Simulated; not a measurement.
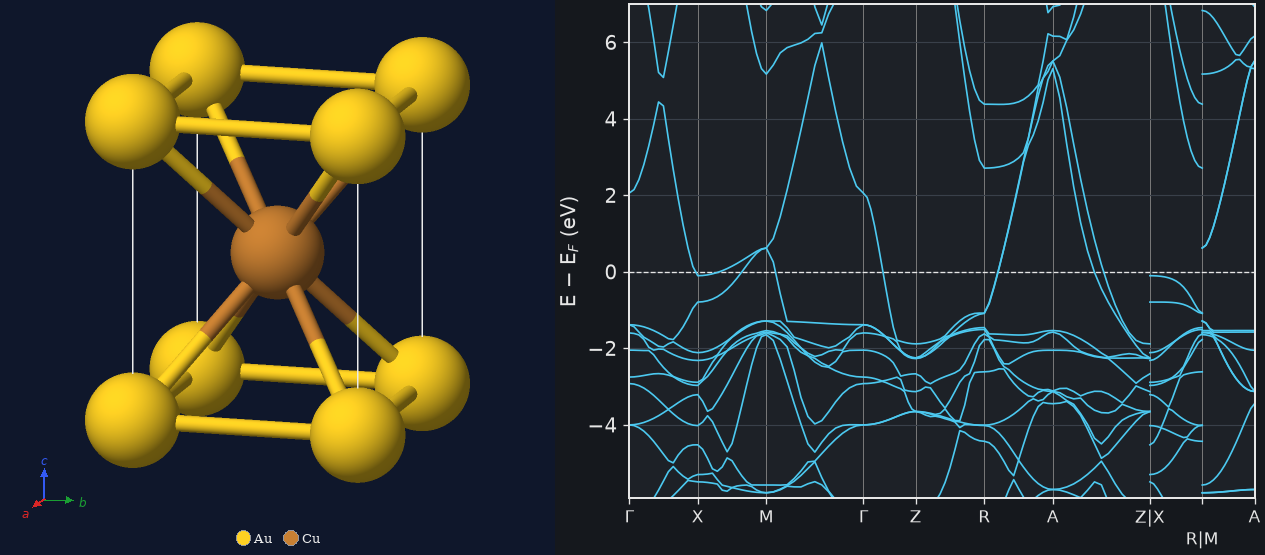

What does this figure show?

Band structure of AuCu, space group P4/mmm, 2 atoms in the cell (a = 2.811 Å, c = 3.685 Å (tetragonal axes)), beside the structure. Level of theory: PBEsol, PseudoDojo stringent (PBEsol files), no spin polarisation, no spin-orbit coupling, 9×9×7 k mesh, 1415 eV cutoff, Fermi-Dirac smearing of 0.05 eV. Energies are counted from the Fermi level.

A metal: 2 bands cross the Fermi level along this path. At M the nearest levels lie 1.29 eV below and 0.62 eV above the Fermi level.

Spin-orbit coupling is left out, which matters for Au. The cell is at −4 GPa in this functional.

Cost: the PBEsol band structure behind this (2 atoms in its input) took 14 s on 2 threads of Arm Neoverse V2, with a peak memory of 0.5 GiB. The host was shared, so the time is rough. The program was a development build.
